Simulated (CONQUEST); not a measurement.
# Molecular dynamics of PbS (part 1 of 3)

The run: molecular dynamics of PbS (4 atoms in the cell). Method and program: Kohn-Sham DFT of a periodic cell, WC, PseudoDojo NC PBEsol, no spin polarisation (CONQUEST 1.3).

The structure derives from a Materials Project entry. It belongs to a series of runs on one base structure; here: volume scaled by 1.08.

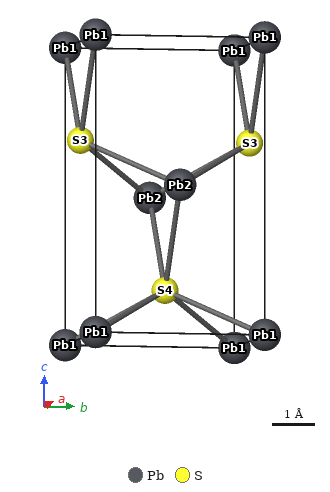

The structure as given in the input (ball-and-stick view of the cell of the calculation, seen at an oblique angle; atoms are numbered from 1 in the order of the input). Near neighbours in the crystal (not all of them lie inside the picture): Pb has 6 S at 3.11 Å; S has 6 Pb at 3.11 Å.

Input
```
IO.Title PbS
IO.Coordinates coords.dat
IO.FractionalAtomicCoords T
IO.Iprint 2
IO.Iprint_init 1
General.NumberOfSpecies 2
General.PseudopotentialType hamann
General.FunctionalType 104
General.DifferentFunctional T
AtomMove.TypeOfRun md
Grid.GridCutoff 30
DM.SolutionMethod diagon
Diag.MPMesh T
Diag.GammaCentred T
Diag.MPMeshX 7
Diag.MPMeshY 6
Diag.MPMeshZ 4
Diag.kT 0.00183747
minE.SCTolerance 1e-5
Basis.MultisiteSF T
Multisite.LFD T
Multisite.Smear T
SC.MaxIters 100
IO.AtomChargeOutput T
AtomMove.NumSteps 15
AtomMove.WriteExtXYZ T
AtomMove.OutputFreq 1
AtomMove.WriteXSF F
IO.Iprint_SC 1
IO.Iprint_DM 1
AtomMove.IonTemperature 100
AtomMove.Timestep 1
MD.Ensemble nvt
General.RNGSeed 346
MD.Thermostat nhc
MD.tauT 50
%block ChemicalSpeciesLabel
1 207.200 Pb
2 32.070 S
%endblock
%block Pb
Atom.NumberOfSupports 9
Atom.MultisiteRange 8
Atom.LFDRange 8
%endblock
%block S
Atom.NumberOfSupports 4
Atom.MultisiteRange 8
Atom.LFDRange 8
%endblock
```

Run as:
```bash
OMP_NUM_THREADS=1 Conquest
```

Log
```
Simulation cell dimensions:     7.3446 a0 x     7.9292 a0 x    13.7338 a0

      Atomic coordinates (a0)
         Atom         X         Y         Z  Species
            1    0.0000    0.0000    0.0000        1
            2    0.0000    3.9646    6.8669        1
            3    3.6723    0.0000    9.1559        2
            4    3.6723    3.9646    2.2890        2

         Monkhorst-Pack mesh:   7 x   6 x   4 gamma-centred
        This calculation includes non-local pseudopotentials,
         with a maximum core radius of      7.54117217

    Job title: PbS
    Job to be run: NVT MD run for    15 steps
      Initial ion temperature:   100.000K

    Ground state search:
      Support functions represented with PAO basis
      Multi-site SFs used with local filter diagonalisation
      Non-spin-polarised electrons
      Solving for the K matrix using diagonalisation
      Using Fermi-Dirac smearing

    Integration grid size:     20 x   20 x   36

    Integration grid spacing:  0.367 a0 x 0.396 a0 x 0.381 a0

    Number of species:  2
    --------------------------------------------------------
    |   #  mass (au)  Charge (e)  SF Rad (a0)  NSF  Label  |
    --------------------------------------------------------
    |   1    207.200      14.000       15.541    9  Pb     |
    |   2     32.070       6.000       14.083    4  S      |
    --------------------------------------------------------

          PAOs are contracted to multi-site support functions
          SCF tolerance:                 0.00001000
          SCF iterations:               100

    The functional used will be GGA WC

    Minimum blocs/proc is      225. Maximum blocs/proc is      225
    set_atom_dens: In set_atomic_density, electrons :      40.000000000000
    Init_SFcoeff: Time for making initial multi-site SF coeffficients:          66.96873700 ms

    Screened ion int: energy:    -123.183477325980 Ha

    md_run: starting MD run with     15 steps
    init_md: MD ensemble is nvt
    init_vel: initial kinetic energy is     100.000 K
    init_thermo: starting
    init_nhc: Parameters:
       Number of NHC thermostats n_nhc =          5
       NHC velocity drag factor t_drag =      1.00000000
       Multiple time step order  n_mts =          1
       Yoshida-Suzuki order      n_ys  =          1
      YS time steps:          1.00
      ion  NHC masses:    0.240645    0.020054    0.020054    0.020054    0.020054
    init_thermo: Thermostat type: nhc
    init_thermo: Extended system: T
    init_thermo:Target temperature        T_ext =     100.00
    init_thermo:Coupling time period      tau_T =      50.00
    init_baro:Barostat type:   none
    init_baro:Extended system: T
          Harris-Foulkes Energy            :      -162.849421337417027 Ha
          Free Energy (E-TS)               :      -162.849421365487473 Ha
          Harris-Foulkes Energy            :      -162.801628988457480 Ha
          Free Energy (E-TS)               :      -162.801805402019113 Ha
          Harris-Foulkes Energy            :      -162.792629060934246 Ha
          Free Energy (E-TS)               :      -162.792711741061112 Ha
          Harris-Foulkes Energy            :      -162.792287843554618 Ha
          Free Energy (E-TS)               :      -162.792367252476481 Ha
          Harris-Foulkes Energy            :      -162.792171295151547 Ha
          Free Energy (E-TS)               :      -162.792254628034073 Ha
          Harris-Foulkes Energy            :      -162.792179134048183 Ha
          Free Energy (E-TS)               :      -162.792261610278558 Ha
      PulayMixSC: Reached SCF tolerance of  0.21844E-05 after      6 iterations
      | Number of electrons      =        40.000035
      | GS Energy as E-(1/2)TS   =      -162.792220372163371 Ha
      | Free Energy as E-TS      =      -162.792261610278558 Ha
      |* Harris-Foulkes energy   =      -162.792179134048183 Ha
      |* DFT total energy        =      -162.792179065228481 Ha

      force: Maximum force :        0.00166895(Ha/a0) on atom         2 in z direction
      force: Force Residual:        0.00119306 Ha/a0
      force: Total stress:          4.55646644     3.45646550     2.94959409 GPa
      force: Average pressure:     -3.65417535 GPa

      get_E_and_F: Change in energy during last step of electronic optimisation: -0.78389E-05

    MD step:      0 KE:         0.00190006 Ha IntEnergy:        -162.79217913 Ha TotalEnergy:        -162.79027907 Ha
    Ionic temperature       :    100.00000000 K
    write_md_data: starting

    md_run: iteration     1
    integrate_pt: first call
    update_pos_and_box: starting

    Screened ion int: energy:    -123.183473334786 Ha

          Harris-Foulkes Energy            :      -162.792176365434926 Ha
          Free Energy (E-TS)               :      -162.792259025817657 Ha
      PulayMixSC: reached SCF residual of  0.83848E-05 after      1 iterations
      | Number of electrons      =        40.000000
      | GS Energy as E-(1/2)TS   =      -162.792217695626277 Ha
      | Free Energy as E-TS      =      -162.792259025817657 Ha
      |* Harris-Foulkes energy   =      -162.792176365434926 Ha
      |* DFT total energy        =      -162.792174555156976 Ha

      force: Maximum force :        0.00194355(Ha/a0) on atom         4 in z direction
      force: Force Residual:        0.00156528 Ha/a0
      force: Total stress:          4.48935114     3.39484130     2.93307736 GPa
      force: Average pressure:     -3.60575660 GPa

      get_E_and_F: Change in energy during last step of electronic optimisation: -0.16279E+03
    integrate_pt: second call

    MD step:      1 KE:         0.00181301 Ha IntEnergy:        -162.79217637 Ha TotalEnergy:        -162.79036335 Ha
    Ionic temperature       :     95.41863852 K
    Maximum force:               0.00194355 Ha/a0
    Force Residual:              0.00156528 Ha/a0
    Energy change:               0.00000277 Ha
    Conserved quantity H'   :   -162.78994112 Ha
    Components of conserved quantity
    Kinetic energy          :      0.00181301 Ha
    Potential energy        :   -162.79217637 Ha
    Nose-Hoover energy      :      0.00060879 Ha

      Simulation cell dimensions:     7.3446 a0 x     7.9292 a0 x    13.7338 a0

      Atomic coordinates (a0)
         Atom         X         Y         Z  Species
            1    0.0002    7.9281   13.7323        1
            2    7.3443    3.9648    6.8675        1
            3    3.6754    0.0018    9.1563        2
            4    3.6696    3.9689    2.2953        2
    get_T_and_KE: KE:     0.001722 Ha
    get_T_and_KE: T:     90.611432 K
    get_P_and_stress:  P:    -3.563536 GPa
    get_P_and_stress: PV:     0.000000 Ha
    write_md_data: starting

    md_run: iteration     2
    integrate_pt: first call
    update_pos_and_box: starting

    Screened ion int: energy:    -123.183462083020 Ha

          Harris-Foulkes Energy            :      -162.792178753308121 Ha
          Free Energy (E-TS)               :      -162.792261043743991 Ha
          Harris-Foulkes Energy            :      -162.792173674845287 Ha
          Free Energy (E-TS)               :      -162.792256334255654 Ha
          Harris-Foulkes Energy            :      -162.792173596676548 Ha
          Free Energy (E-TS)               :      -162.792256161396466 Ha
      PulayMixSC: Reached SCF tolerance of  0.32263E-05 after      3 iterations
      | Number of electrons      =        40.000022
      | GS Energy as E-(1/2)TS   =      -162.792214879036521 Ha
      | Free Energy as E-TS      =      -162.792256161396466 Ha
      |* Harris-Foulkes energy   =      -162.792173596676548 Ha
      |* DFT total energy        =      -162.792173262456799 Ha

      force: Maximum force :        0.00208791(Ha/a0) on atom         1 in z direction
      force: Force Residual:        0.00141079 Ha/a0
      force: Total stress:          4.51241460     3.42740290     2.95525414 GPa
      force: Average pressure:     -3.63169055 GPa

      get_E_and_F: Change in energy during last step of electronic optimisation:  0.78169E-07
    integrate_pt: second call

    MD step:      2 KE:         0.00164224 Ha IntEnergy:        -162.79217360 Ha TotalEnergy:        -162.79053136 Ha
    Ionic temperature       :     86.43083797 K
    Maximum force:               0.00208791 Ha/a0
    Force Residual:              0.00141079 Ha/a0
    Energy change:               0.00000277 Ha
    Conserved quantity H'   :   -162.78992257 Ha
    Components of conserved quantity
    Kinetic energy          :      0.00164224 Ha
    Potential energy        :   -162.79217360 Ha
    Nose-Hoover energy      :      0.00077533 Ha

      Simulation cell dimensions:     7.3446 a0 x     7.9292 a0 x    13.7338 a0

      Atomic coordinates (a0)
         Atom         X         Y         Z  Species
            1    0.0004    7.9271   13.7308        1
            2    7.3441    3.9649    6.8680        1
            3    3.6784    0.0036    9.1567        2
            4    3.6671    3.9729    2.3013        2
    get_T_and_KE: KE:     0.001562 Ha
    get_T_and_KE: T:     82.187033 K
    get_P_and_stress:  P:    -3.593395 GPa
    get_P_and_stress: PV:     0.000000 Ha
    write_md_data: starting

    md_run: iteration     3
    integrate_pt: first call
    update_pos_and_box: starting

    Screened ion int: energy:    -123.183444668805 Ha

          Harris-Foulkes Energy            :      -162.792171699269488 Ha
          Free Energy (E-TS)               :      -162.792254180980876 Ha
          Harris-Foulkes Energy            :      -162.792172523568127 Ha
          Free Energy (E-TS)               :      -162.792255091129988 Ha
          Harris-Foulkes Energy            :      -162.792168481637191 Ha
          Free Energy (E-TS)               :      -162.792251029673537 Ha
      PulayMixSC: Reached SCF tolerance of  0.16775E-05 after      3 iterations
      | Number of electrons      =        40.000023
      | GS Energy as E-(1/2)TS   =      -162.792209755655364 Ha
      | Free Energy as E-TS      =      -162.792251029673537 Ha
      |* Harris-Foulkes energy   =      -162.792168481637191 Ha
      |* DFT total energy        =      -162.792168406591770 Ha

      force: Maximum force :        0.00274404(Ha/a0) on atom         1 in z direction
      force: Force Residual:        0.00158750 Ha/a0
      force: Total stress:          4.51697705     3.42786838     2.96694782 GPa
      force: Average pressure:     -3.63726442 GPa

      get_E_and_F: Change in energy during last step of electronic optimisation:  0.40419E-05
    integrate_pt: second call

    MD step:      3 KE:         0.00148236 Ha IntEnergy:        -162.79216848 Ha TotalEnergy:        -162.79068612 Ha
    Ionic temperature       :     78.01674476 K
    Maximum force:               0.00274404 Ha/a0
    Force Residual:              0.00158750 Ha/a0
    Energy change:               0.00000512 Ha
    Conserved quantity H'   :   -162.78991079 Ha
    Components of conserved quantity
    Kinetic energy          :      0.00148236 Ha
    Potential energy        :   -162.79216848 Ha
    Nose-Hoover energy      :      0.00091886 Ha

      Simulation cell dimensions:     7.3446 a0 x     7.9292 a0 x    13.7338 a0

      Atomic coordinates (a0)
         Atom         X         Y         Z  Species
            1    0.0006    7.9260   13.7293        1
            2    7.3438    3.9651    6.8685        1
            3    3.6813    0.0053    9.1570        2
            4    3.6646    3.9768    2.3070        2
    get_T_and_KE: KE:     0.001414 Ha
    get_T_and_KE: T:     74.417010 K
    get_P_and_stress:  P:    -3.602590 GPa
    get_P_and_stress: PV:     0.000000 Ha
    write_md_data: starting

    md_run: iteration     4
    integrate_pt: first call
    update_pos_and_box: starting

    Screened ion int: energy:    -123.183421994277 Ha

          Harris-Foulkes Energy            :      -162.792163651577937 Ha
          Free Energy (E-TS)               :      -162.792246157244904 Ha
      PulayMixSC: reached SCF residual of  0.84305E-05 after      1 iterations
      | Number of electrons      =        40.000000
      | GS Energy as E-(1/2)TS   =      -162.792204904411420 Ha
      | Free Energy as E-TS      =      -162.792246157244904 Ha
      |* Harris-Foulkes energy   =      -162.792163651577937 Ha
      |* DFT total energy        =      -162.792160944962404 Ha

      force: Maximum force :        0.00270681(Ha/a0) on atom         1 in z direction
      force: Force Residual:        0.00170878 Ha/a0
      force: Total stress:          4.52571499     3.42135279     2.99818972 GPa
      force: Average pressure:     -3.64841917 GPa

      get_E_and_F: Change in energy during last step of electronic optimisation: -0.16279E+03
    integrate_pt: second call

    MD step:      4 KE:         0.00135374 Ha IntEnergy:        -162.79216365 Ha TotalEnergy:        -162.79080991 Ha
    Ionic temperature       :     71.24721265 K
    Maximum force:               0.00270681 Ha/a0
    Force Residual:              0.00170878 Ha/a0
    Energy change:               0.00000483 Ha
    Conserved quantity H'   :   -162.78989105 Ha
    Components of conserved quantity
    Kinetic energy          :      0.00135374 Ha
    Potential energy        :   -162.79216365 Ha
    Nose-Hoover energy      :      0.00103918 Ha

      Simulation cell dimensions:     7.3446 a0 x     7.9292 a0 x    13.7338 a0

      Atomic coordinates (a0)
         Atom         X         Y         Z  Species
            1    0.0008    7.9251   13.7280        1
            2    7.3435    3.9652    6.8690        1
            3    3.6840    0.0069    9.1574        2
            4    3.6623    3.9805    2.3125        2
    get_T_and_KE: KE:     0.001297 Ha
    get_T_and_KE: T:     68.260088 K
    get_P_and_stress:  P:    -3.616613 GPa
    get_P_and_stress: PV:     0.000000 Ha
    write_md_data: starting

    md_run: iteration     5
    integrate_pt: first call
    update_pos_and_box: starting

    Screened ion int: energy:    -123.183394536298 Ha

          Harris-Foulkes Energy            :      -162.792157530521507 Ha
          Free Energy (E-TS)               :      -162.792240146011892 Ha
          Harris-Foulkes Energy            :      -162.792159648305983 Ha
          Free Energy (E-TS)               :      -162.792242129778828 Ha
          Harris-Foulkes Energy            :      -162.792154814155964 Ha
          Free Energy (E-TS)               :      -162.792237346035705 Ha
      PulayMixSC: Reached SCF tolerance of  0.39269E-05 after      3 iterations
      | Number of electrons      =        40.000024
      | GS Energy as E-(1/2)TS   =      -162.792196080095835 Ha
      | Free Energy as E-TS      =      -162.792237346035705 Ha
      |* Harris-Foulkes energy   =      -162.792154814155964 Ha
      |* DFT total energy        =      -162.792154248408849 Ha

      force: Maximum force :        0.00379443(Ha/a0) on atom         1 in z direction
      force: Force Residual:        0.00197394 Ha/a0
      force: Total stress:          4.52118925     3.42527284     2.99095814 GPa
      force: Average pressure:     -3.64580674 GPa

      get_E_and_F: Change in energy during last step of electronic optimisation:  0.48342E-05
    integrate_pt: second call

    MD step:      5 KE:         0.00124762 Ha IntEnergy:        -162.79215481 Ha TotalEnergy:        -162.79090719 Ha
    Ionic temperature       :     65.66216047 K
    Maximum force:               0.00379443 Ha/a0
    Force Residual:              0.00197394 Ha/a0
    Energy change:               0.00000884 Ha
    Conserved quantity H'   :   -162.78986802 Ha
    Components of conserved quantity
    Kinetic energy          :      0.00124762 Ha
    Potential energy        :   -162.79215481 Ha
    Nose-Hoover energy      :      0.00113812 Ha

      Simulation cell dimensions:     7.3446 a0 x     7.9292 a0 x    13.7338 a0

      Atomic coordinates (a0)
         Atom         X         Y         Z  Species
            1    0.0010    7.9242   13.7267        1
            2    7.3433    3.9654    6.8694        1
            3    3.6866    0.0084    9.1577        2
            4    3.6601    3.9841    2.3178        2
    get_T_and_KE: KE:     0.001201 Ha
    get_T_and_KE: T:     63.233654 K
    get_P_and_stress:  P:    -3.616343 GPa
    get_P_and_stress: PV:     0.000000 Ha
    write_md_data: starting

    md_run: iteration     6
    integrate_pt: first call
    update_pos_and_box: starting

    Screened ion int: energy:    -123.183362927748 Ha
```

Run time: the WC dynamics run behind this took 3.1 min of wall time on one thread of Intel Xeon Platinum 8488C (Sapphire Rapids). The host was shared with other jobs.
